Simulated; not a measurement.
# Run report: CdF₂, band-structure calculation

- system: CdF₂ (3 atoms in the cell)
- method: DFT PBE, scalar-relativistic, plane waves, PAW, no spin polarisation

The structure derives from an entry of the Crystallography Open Database. Figures and captions count atoms from 1; the log counts them from 0 in places.

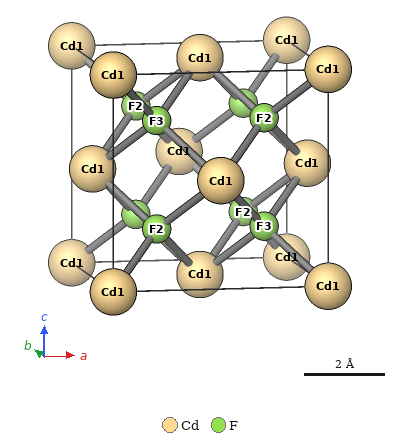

Figure 1. The structure as given in the input (ball-and-stick view of the cell 4 times as large as that of the calculation, set on its symmetry axes, seen slightly off an axis; atoms are numbered from 1 in the order of the input). An atom can appear more than once, as a periodic image.

**Input file**
```yaml
crystal:
  lattice:
    - [0.0, 2.7407038107, 2.7407038107]
    - [2.7407038107, 0.0, 2.7407038107]
    - [2.7407038107, 2.7407038107, 0.0]
  atoms:
    - { symbol: Cd, position: [0.0, 0.0, 0.0] }
    - { symbol: F, position: [0.25, 0.25, 0.25] }
    - { symbol: F, position: [0.75, 0.75, 0.75] }
basis:
  ecutwfc: 420
  ecutrho_ratio: 4
kpoints:
  mp_grid: { grid: [12, 12, 12] }
  band_path:
    path:
      - [[0.0, 0.0, 0.0], [0.5, 0.0, 0.5], [0.625, 0.25, 0.625]]
      - [[0.375, 0.375, 0.75], [0.0, 0.0, 0.0], [0.5, 0.5, 0.5], [0.5, 0.25, 0.75], [0.5, 0.0, 0.5]]
    npoints: 14
hamiltonian:
  xc: pbe
scf:
  occupations: { method: gaussian, width: 0.05 }
  n_extra_bands: 12
output:
  forces: true
  stress: true
  eigenvalues: true
  populations: true
  dos: { projected: true, de: 0.02, nscf_kmesh: { grid: [18, 18, 18] } }
  bader: true
  write_density: true
  write_potential: true
  elf: true
  volumetric_format: npy
```

Hardware: 4 threads of AMD EPYC (Zen 5), 32 GiB of memory available, shared host.

Launch command:
```bash
dft run input.yaml --threads 4 --pin off --max-ram 7168MiB --backend cpu --events-out ev --progress --plain --runs-dir out
```

**Output**
```
scf.n_extra_bands = 12 over 17 filled bands (N_el = 34.0): the run solves 29 bands
Engine: dft, x86_64-unknown-linux-gnu
Pseudopotentials: kind: paw
Pseudopotential: Cd, paw, valence charge 20, recommended cutoff 420 eV (normal), Cd.paw
Pseudopotential: F, paw, valence charge 7, recommended cutoff 420 eV (normal), F.paw
Functional definition: PBE
  parameter kappa = 0.804
  parameter beta = 0.06672455060314922
  exchange = pbe_x(kappa = kappa, mu = beta*pi^2/3)
  correlation = pbe_c(beta = beta)
Crystal: 3 atoms, lattice volume = 41.173 Å³
Basis set: ecut = 420 eV, 821 PW (Γ), exchange–correlation on 54×54×54 points (8 copies of the dense FFT grid, shifted against one another)
Bands: 29, of which v1, the nominal top of the filled ones, is band 17 counted from 1 (16 counted from 0)
Symmetry: 48 space group operations
Space group: Fm-3m (ITA 225), of the structure as read, at distance tolerance 3.5e-5 Å
k-points: 72 of 1728
Non-local potential: Cd, projectors of the file, l = 0: 3, l = 1: 2, l = 2: 2, l = 3: 1
Non-local potential: F, projectors of the file, l = 0: 2, l = 1: 2, l = 2: 1
PAW form: soft (Blöchl's): semilocal exchange-correlation on the pseudo side does not see the compensation charge
PAW one-centre angular grid: Cd, 590 points (default); XC on 64 Gauss nodes
PAW one-centre angular grid: F, 110 points (default); XC on 64 Gauss nodes
Initial density: superposition of atomic densities (neutral atoms: chi_scale 0, normalization atom), corrected by the library's trained network
Initial wavefunctions: pseudopotential atomic-orbital guess
Functional: x = pbe(κ = 0.804, μ = 0.2195149727645171), c = pbe(β = 0.06672455060314922)
SCF iter   1: F=—  HF=-9872.168311 eV  |F-HF|=—  |Δ(HF+E_count)|=         —  Δρ=4.70e-4  dr2=1.61e-5  ethr=1.77e-3  ⟨swp⟩=5.4  Hψ=8814  notcnv=0  defer=81
preconditioner: auto → none  [insulator: Δε(μ)=2.912 eV  Ē_g=23.632 eV  σ=0.050 eV  W_gap=1.00  n_scr=14 (ndim 8)  ℏωp=29.5 eV  f_vac=0.147  D(μ)=0.00/eV (n_scr^D=0)  ε∞_Penn≈2.6]
SCF iter   2: F=—  HF=-9872.169078 eV  |F-HF|=—  |Δ(HF+E_count)|=   7.67e-4  Δρ=2.41e-4  dr2=4.18e-6  ethr=4.73e-8  ⟨swp⟩=3.0  Hψ=4325  notcnv=0  defer=237
SCF iter   3: F=—  HF=-9872.169161 eV  |F-HF|=—  |Δ(HF+E_count)|=   8.37e-5  Δρ=1.26e-4  dr2=2.49e-6  ethr=1.23e-8  ⟨swp⟩=2.0  Hψ=2503  notcnv=0  defer=237
iter 4 did not close the SCF: its close was put off for the readings that it lacked (scf_convergence_deferred on its scf_iter line)
SCF iter   4: F=-9872.169173 eV  HF=-9872.169172 eV  |F-HF|=1.45e-6  |Δ(HF+E_count)|=   1.06e-5  Δρ=3.23e-5  dr2=9.99e-8  ethr=7.32e-9  ⟨swp⟩=2.1  Hψ=2423  notcnv=0  defer=237
iter 5 did not close the SCF: its close was put off for the readings that it lacked (scf_convergence_deferred on its scf_iter line)
SCF iter   5: F=-9872.169173 eV  HF=-9872.169173 eV  |F-HF|=6.48e-9  |Δ(HF+E_count)|=   1.51e-6  Δρ=7.90e-6  dr2=2.02e-8  ethr=2.94e-10  ⟨swp⟩=2.0  Hψ=2503  notcnv=0  defer=237
SCF iter   6: F=-9872.169173 eV  HF=-9872.169173 eV  |F-HF|=2.11e-10  |Δ(HF+E_count)|=   4.39e-9  Δρ=2.33e-6  dr2=1.02e-9  ethr=5.94e-11  ⟨swp⟩=9.0  Hψ=12647  notcnv=0
SCF 1 converged in 6 iterations: F = -9872.169173 eV  dr2 = 1.02e-9
  greatest PAW one-centre occupation: 1.000 electrons in one spin orbital (limit 2), on the Cd atom at site 0 (counted from 0), in its partial waves of l = 1
```

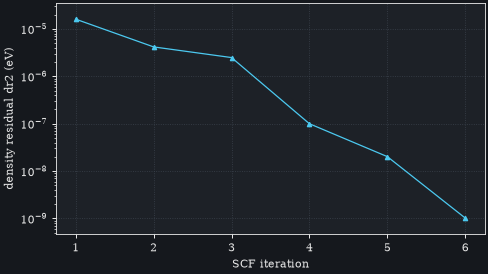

Figure 2. Convergence of the self-consistent field: density residual dr2 against the SCF iteration. The residual falls at every step.

```
NSCF: frozen V_eff on 86 k-points
NSCF: frozen V_eff on 195 k-points
SCF converged after 6 iterations
Free energy (F): -9872.169173 eV
Harris-Foulkes:  -9872.169173 eV  (|F-HF|=2.11e-10)
Internal energy: -9872.169173 eV  (E = F + TS)
E sigma→0 (E₀):  -9872.169173 eV
Fermi energy:    7.142059 eV
--- Per-component energies (eV) ---
  E_band       = -505.373920
  E_kinetic    = 917.062737
  E_local      = -4338.435460  (includes V_loc(G=0)·N_el)
  E_nonlocal   = 183.928518
  E_hartree    = 1916.918829
  E_xc         = -334.808073
  E_vxc        = -424.102222  (∫ρ·V_xc dr)
  E_paw        = -4487.633557  (= ΣΔE_a)
  E_vpaw       = -677.669257  (= ΣTr[D̂ρ^β])
  E_aug_tail   = 0.004080  (compensation charges beyond the density's cutoff)
  E_ewald      = -3729.206246
  E_smearing   = -0.000000  (= −TS)
  E_closure    = 0.000000  (closes the sum)
  Σ components = -9872.169173   (vs F -9872.169173, Δ=0.00e0)
--- Forces (eV/Å), atoms counted from 1 ---
  atom   1  Cd    -0.00000000     0.00000000    -0.00000000
  atom   2  F      0.00000000     0.00000000     0.00000000
  atom   3  F      0.00000000    -0.00000000    -0.00000000
  max |Σ_I F_I| component: 5.78e-18 eV/Å
--- Stress (GPa, compression-positive) ---
        0.005130       0.000000       0.000000
       -0.000000       0.005130      -0.000000
        0.000000       0.000000       0.005130
  P = ⅓ Tr σ = 0.0051 GPa (0.051 kbar)
--- Band table (eV; the first three rows and the last of 72) ---
  k-point 0: bands = ["-92.8166", "-53.9190", "-53.9190", "-53.9190", "-14.8434", "-13.8800", "0.2081", "0.2081", "0.2081", "1.2013", "1.2013", "4.8305", "4.8305", "4.8305", "5.1252", "5.1252", "5.1252", "8.5990", "18.1326", "18.1326", "18.1326", "22.8704", "25.2191", "25.2191", "28.4145", "28.4145", "28.4145", "28.8107", "28.8107"]
  k-point 1: bands = ["-92.8166", "-53.9191", "-53.9190", "-53.9190", "-14.8239", "-13.8970", "0.2315", "0.2315", "0.2730", "1.1947", "1.1947", "4.5812", "4.7751", "4.7751", "5.1195", "5.1413", "5.1413", "8.8606", "17.7785", "18.2273", "18.2273", "23.3648", "25.0044", "25.0044", "28.3778", "28.4114", "28.4114", "28.5448", "29.1653"]
  k-point 2: bands = ["-92.8166", "-53.9194", "-53.9191", "-53.9191", "-14.7676", "-13.9460", "0.2944", "0.2944", "0.4577", "1.1815", "1.1815", "4.1252", "4.6342", "4.6342", "4.9384", "5.1732", "5.1732", "9.5287", "17.0404", "18.4935", "18.4935", "24.2963", "24.5559", "24.5559", "27.9080", "28.4051", "28.4051", "28.5105", "29.9862"]
  k-point 71: bands = ["-92.8166", "-53.9202", "-53.9202", "-53.9197", "-14.3201", "-14.3201", "0.7382", "1.0105", "1.0495", "1.1446", "1.1446", "2.3701", "3.2162", "4.2637", "4.2637", "5.1807", "5.6836", "13.3440", "17.0153", "17.0153", "17.0322", "21.4621", "24.5209", "26.3693", "26.3693", "30.0599", "30.0599", "33.8493", "33.9699"]
--- Löwdin populations: 3 sites ---
  site symbol       q [e]
     0     Cd     18.4535
     1      F      7.7051
     2      F      7.7051
  spilling = 0.004011 (of n_electrons = 34.000000)
--- Bader charges: 3 sites ---
  site symbol  charge [e]  shift [e]
     0     Cd      1.4769     0.0024
     1      F     -0.7385     0.0012
     2      F     -0.7385     0.0012
  estimated error of the sums over rays = 8.3e-5 e
```

**File populations.tsv**
```
# site	symbol	l	j	q
# orbitals = lowdin
# n_electrons = 34.000000
# spilling = 0.004011
0	Cd	0_4S	-	1.999041
0	Cd	0_5S	-	0.460832
0	Cd	1_4P	-	5.999372
0	Cd	2_4D	-	9.994256
1	F	0_2S	-	1.960427
1	F	1_2P	-	5.744639
2	F	0_2S	-	1.960427
2	F	1_2P	-	5.744639
```

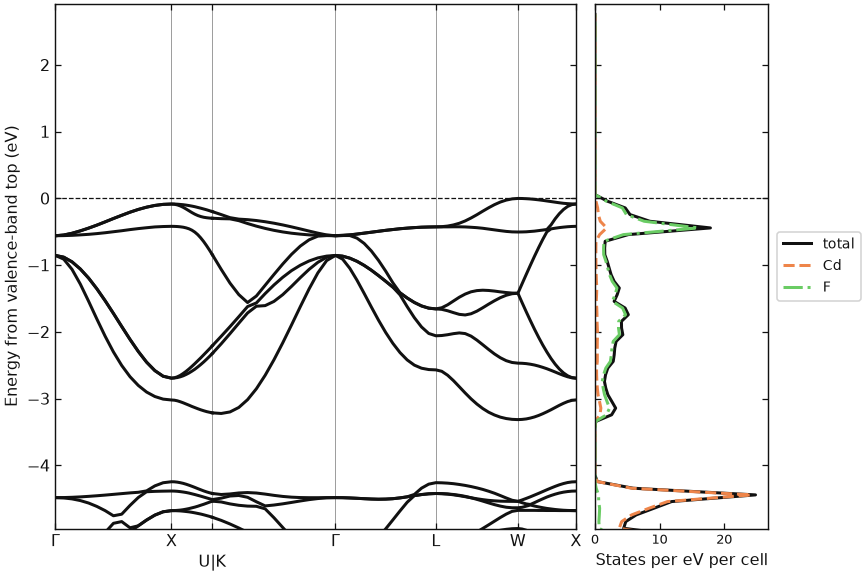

Figure 3. Band structure along Γ–X–U|K–Γ–L–W–X and density of states (projected on Löwdin-orthogonalised atomic shells), with energies from the valence-band top. There is a gap of 2.92 eV on this path, indirect, from W to Γ.

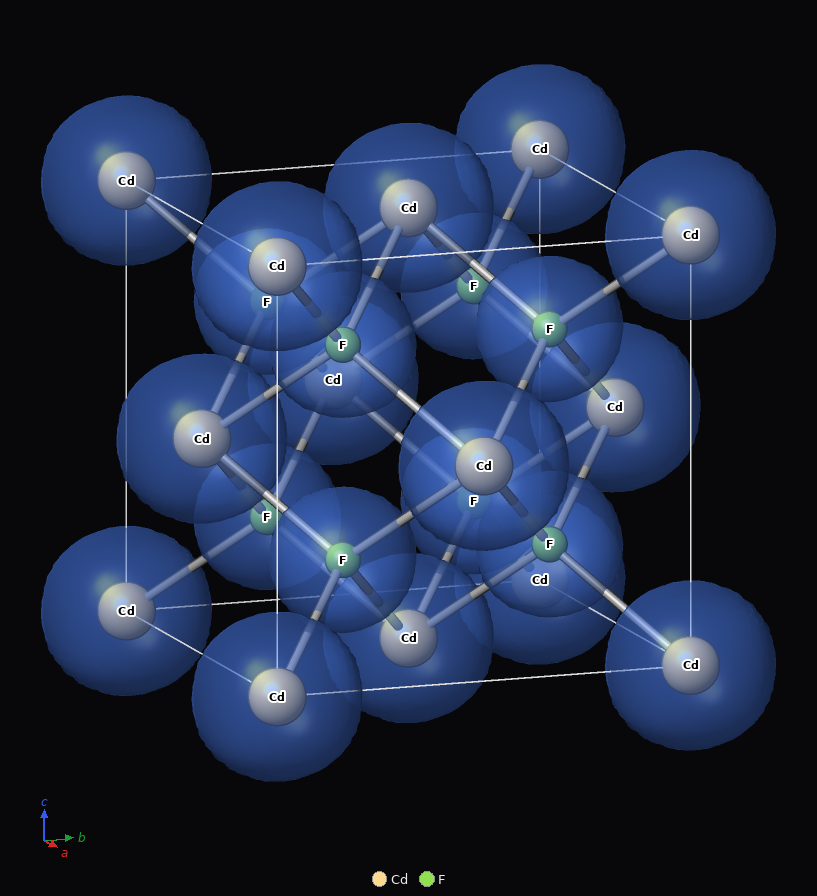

Figure 4. Isosurface of the valence pseudo-density at 0.4 e/Å³ (blue), seen slightly off an axis. Sticks mark near contacts. The outline is the cell set on symmetry axes. At this value the density breaks into separate islands; it holds about 90 % of the electrons treated as valence (semicore included). It is pinched off along the Cd–F (2.37 Å) contacts. On the grid the lowest density along these lines, outside the cores, is 0.27 e/Å³ (Cd–F, 2.37 Å). The fields are those of the smooth PAW valence density.

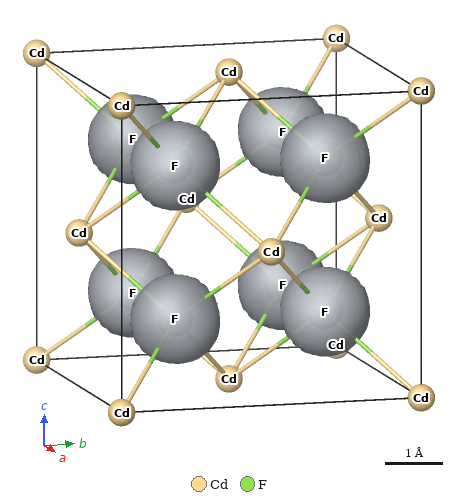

Figure 5. Isosurface of the electron localisation function at 0.7 (grey), seen slightly off an axis. Core shells and regions of very low density are left out. Sticks mark near contacts. The outline is the cell set on symmetry axes.

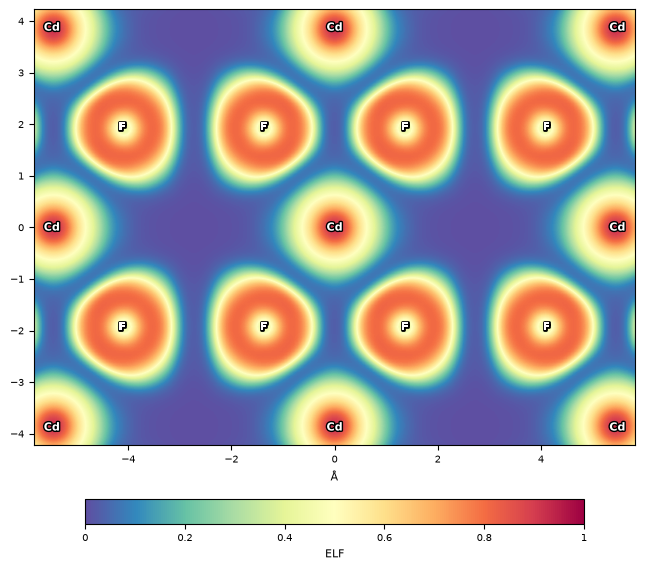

Figure 6. Electron localisation function on the (011) plane of the conventional cell. Atoms in the plane: Cd and F. Cd–F (2.37 Å): the ELF is about 0.05 at the midpoint, as expected for ionic bonding with no shared pair. The strong features right at Cd lie inside the PAW spheres (semicore, d or f shells) and say nothing about bonding.

**Results in brief**

```tsv
quantity	value
outcome	converged
space group (tolerance 0.01 Å)	Fm-3m (225)
electrons treated	34
free energy	−9872.1692 eV
Fermi energy	7.142 eV
gap on the k-point mesh	2.92 eV
gap on the band path	2.92 eV
pressure	0.01 GPa
largest force (length of the vector)	under 0.001 eV/Å
wall time	3.8 s (CPU time 14 s)
peak memory	0.47 GiB
```
